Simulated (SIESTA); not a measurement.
## A series of single points on Ti2O

System: Ti2O (P-3m1, 3 atoms in the cell).
Method: Kohn-Sham DFT of a periodic cell, PBEsol, PseudoDojo 0.4 standard, converted to PSML, no spin polarisation (SIESTA 5.4.2).

The 7 runs differ only in the geometry, by an even scaling of the cell at fixed fractional positions. The structure derives from an entry of the Crystallography Open Database.

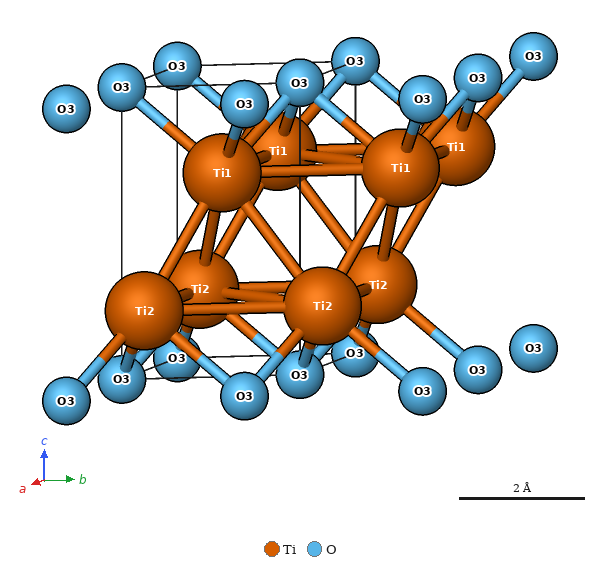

Figure 1. The structure of run 4 (ball-and-stick view of the cell of the calculation, repeated 2 × 2 × 1, seen slightly off an axis; atoms are numbered from 1 in the order of the input). An atom can appear more than once, as a periodic image.

### Input of run 4
```
SystemName                      Ti2O
SystemLabel                     Ti2O
NumberOfSpecies                 2
NumberOfAtoms                   3
%block ChemicalSpeciesLabel
  1  22 Ti
  2   8 O
%endblock ChemicalSpeciesLabel

LatticeConstant                 1.0 Ang
%block LatticeVectors
     2.9194000000     0.0000000000     0.0000000000
    -1.4597000000     2.5282745638     0.0000000000
     0.0000000000     0.0000000000     4.7130000000
%endblock LatticeVectors
AtomicCoordinatesFormat         Fractional
%block AtomicCoordinatesAndAtomicSpecies
     0.3333333333     0.6666666667     0.7212600000  1  Ti
     0.6666666667     0.3333333333     0.2787400000  1  Ti
     0.0000000000     0.0000000000     0.0000000000  2  O
%endblock AtomicCoordinatesAndAtomicSpecies

%block kgrid.MonkhorstPack
   10   0   0  0.0
    0  10   0  0.0
    0   0   6  0.0
%endblock kgrid.MonkhorstPack
XC.Functional                   GGA
XC.Authors                      PBEsol
PAO.BasisSize                   DZP
PAO.EnergyShift                 0.003 Ry
Mesh.Cutoff                     800 Ry
OccupationFunction              FD
ElectronicTemperature           0.05 eV
MaxSCFIterations                120
SCF.MustConverge                false
SCF.Mixer.Method                Pulay
SCF.Mixer.Weight                0.25
SCF.Mixer.History               8
SCF.DM.Tolerance                5.0e-05
SCF.H.Tolerance                 1.0e-03 eV
WriteForces                     true
Charge.Mulliken                 end
Charge.Hirshfeld                end
Charge.Voronoi                  end
SaveRho                         true
SaveElectrostaticPotential      true
%block PAO.Basis
  Ti 5
  n=3 0 2
    3.151 0.000
  n=4 0 2
    8.703 0.000
  n=3 1 2
    3.568 0.000
  n=4 1 1
    8.703
  n=3 2 2
    6.267 0.000
%endblock PAO.Basis
```

Command:
```bash
siesta < Ti2O.fdf > Ti2O.out 2>&1
```

Run 2 has the same physical settings and fractional positions; its lattice vectors (Å) are:
```
   2.879944    0.000000    0.000000
  -1.439972    2.494105    0.000000
   0.000000    0.000000    4.649303
```

### Results, with one run withheld

| run | volume per atom (Å³) | free energy per atom, from the lowest run given (meV) | pressure (GPa) |
| --- | --- | --- | --- |
| 1 | 10.900 | 63.64 | 21.71 |
| 2 | 11.132 | ? | ? |
| 3 | 11.364 | 17.37 | 10.63 |
| 4 | 11.596 | 5.44 | 5.97 |
| 5 | 11.828 | 0.00 | 1.63 |
| 6 | 12.059 | 0.50 | −2.26 |
| 7 | 12.291 | 6.36 | −5.70 |

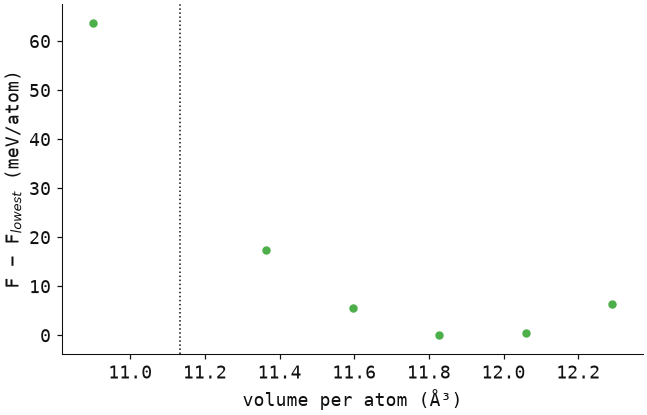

Figure 2. Free energy per atom of the runs given; the dotted line marks run 2.

What should run 2 give?

A cubic polynomial in V^(−2/3) (the Birch–Murnaghan form), fitted to the 6 runs given, misses them by at most 0.01 meV per atom. With x = V^(−2/3) − 0.19450 Å⁻², it reads F = 3.3682 + 2658.1 x + 4.6032e+05 x² − 11254 x³ (meV per atom). At run 2 it gives 36.53 meV per atom, and the run itself gives 36.48. The slope of the fit gives a pressure −dF/dV of 15.88 GPa there, and the run prints 15.88 GPa. The fit has its minimum at 11.922 Å³ per atom, where V d²F/dV² gives 202 GPa. Cell shape and fractional positions are held, so this is the stiffness under even scaling; the relaxed bulk modulus wasn't computed.

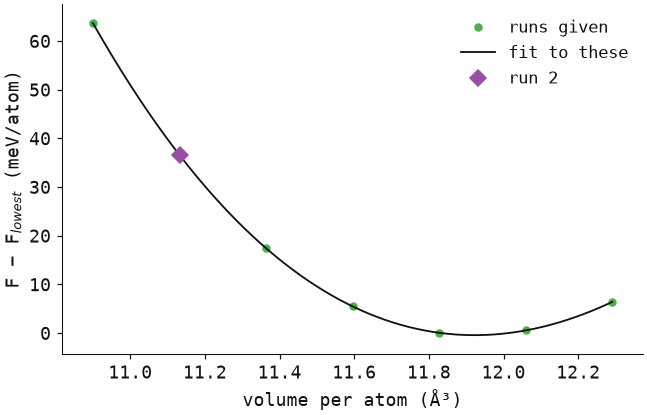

Figure 3. The fit and the withheld run.

### Some lines of the output (run 2)
```
[...]
outcell: Cell volume (Ang**3)        :     33.3954
stepf: Fermi-Dirac step function
siesta: Etot    =     -3676.174993
siesta: FreeEng =     -3676.179542
        iscf     Eharris(eV)        E_KS(eV)     FreeEng(eV)     dDmax    Ef(eV) dHmax(eV)
siesta: E_KS(eV) =            -3678.6979
siesta: E_KS - E_eggbox =     -3678.6979
siesta: Etot    =     -3678.697867
siesta: FreeEng =     -3678.704919
siesta:         Fermi =      -7.234856
siesta: Cell volume =         33.395389 Ang**3
    Orbital volume contribution        =           3.288440 eV
```

Notes: Points of doubt noted for this run: mulliken charges of long orbitals. With a small basis of atomic orbitals these values can differ much from converged plane-wave results.

Cost: 7 timed runs behind this (PBEsol single point; inputs of 3 atoms) took 78 to 86 s of wall time each (median 82 s), on one thread of Intel Xeon 6975P-C (Granite Rapids). The hosts were shared with other jobs, which can slow a run.
